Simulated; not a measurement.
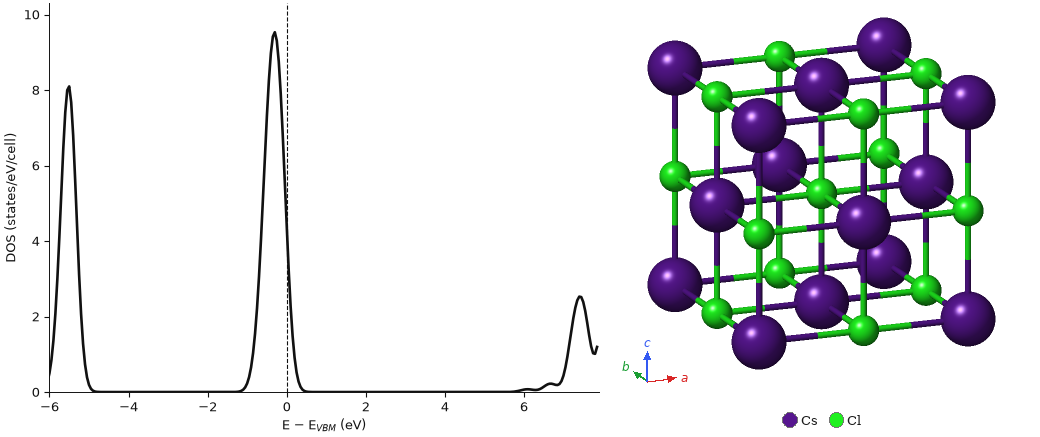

Density of states, beside the structure. Energies are counted from the top of the valence band. The curve is built from the levels of the k mesh with Gaussians 0.4 eV wide, which also blur the band edges.

System: CsCl, space group Fm-3m, 2 atoms in the cell.

```
Cs Cl
1.0
     0.00000    3.50210    3.50210
     3.50210    0.00000    3.50210
     3.50210    3.50210    0.00000
Cs Cl
1 1
Direct
  0.00000 0.00000 0.00000
  0.50000 0.50000 0.50000
```

Method: DFT, HSE06 with spin-orbit coupling, plane waves, PAW, 4×4×4 k mesh.

Metal or insulator, going by the density of states?

Answer. There is a gap; over the k points computed it is 6.09 eV.

How wide is the upper valence band?

Answer. The upper group of valence states starts about 0.8 eV under the valence-band top, with a gap beneath it; it holds about 6 electrons a cell.

Time and hardware: the run behind this (2 atoms in its input) took 53 s of wall time on one NVIDIA H100 GPU, with 2 threads of AMD EPYC 7R13 (Zen 3). The host was shared, so the time is rough. The program was a development build.
